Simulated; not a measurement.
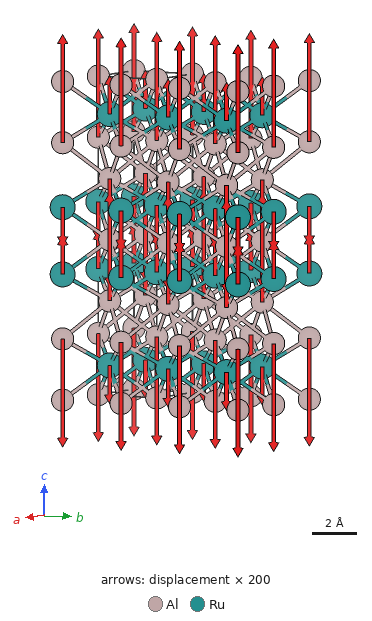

This is a relaxation of a crystal of Al3Ru2 (set up in I4/mmm). The starting structure is drawn; red arrows show the displacements (the part carried along by the change of the cell is left out), magnified 200 times.

A ball-and-stick model of the conventional cell (2 times the calculation's cell), repeated 2 × 3 × 1 with one cell outlined, seen from a free direction. Lengths and directions refer to the drawn axes.

Case: volume × 1.10, shape and atoms relaxed.

Computed with DFT PBEsol, scalar-relativistic, plane waves, PAW.

Input
```yaml
crystal:
  lattice:
    - [-1.582241045, 1.582241045, 7.3935099397]
    - [1.582241045, -1.582241045, 7.3935099397]
    - [1.582241045, 1.582241045, -7.3935099397]
  atoms:
    - { symbol: Al, position: [0.0, 0.0, 0.0] }
    - { symbol: Al, position: [0.8079674619, 0.8079674619, 0.0] }
    - { symbol: Al, position: [0.1920325381, 0.1920325381, 0.0] }
    - { symbol: Ru, position: [0.6054855573, 0.6054855573, 0.0] }
    - { symbol: Ru, position: [0.3945144427, 0.3945144427, 0.0] }
basis:
  ecutwfc: 420
kpoints:
  mp_grid: { grid: [16, 16, 16] }
hamiltonian:
  xc: pbesol
scf:
  occupations: { method: gaussian, width: 0.1 }
output:
  forces: true
  stress: true
  eigenvalues: true
relax:
  adjacent_minimum: "off"
  f_tol: 0.01
  max_steps: 30
  cell: { stress_tol: 0.1, fix: [volume] }
```

Command:
```bash
dft run input.yaml --threads 1 --pin off --max-ram 2560MiB --backend cpu --events-out ev --progress --plain --runs-dir out
```

### Describe the change and its energy.

The largest moves relative to the cell, 0.025 Å, are those of Al2 and Al3. Al3 goes along −c. Largest moves by element: Al 0.025 Å, Ru 0.009 Å. The drawn cell changes at constant volume: a = b 3.164 → 3.156 Å (−0.3 %), c 14.787 → 14.869 Å (+0.6 %). Some distances before and after: Al2–Al3 2.819 → 2.851 Å, Al2–Ru5 2.578 → 2.568 Å, Al1–Al2 2.840 → 2.830 Å, Al1–Ru4 2.728 → 2.722 Å. The space group stays I4/mmm (No. 139). After 3 accepted moves (4 points after the start) the energy has fallen by 3.7 meV per cell of the calculation. Largest force component: 0.16 eV/Å at the start, 0.0097 eV/Å at the end. Pressure: −14.83 GPa at the start and −14.36 GPa at the end. The SCF was repeated once at an unchanged geometry on a basis and grid sized afresh for the cell, which shifted the energy by less than 0.05 meV per cell of the calculation at most. Cost: 2.5 min on 1 thread of Intel(R) Xeon(R) Platinum 8375C CPU @ 2.90GHz (Ice Lake), with other jobs on the host, peak memory 0.8 GiB.
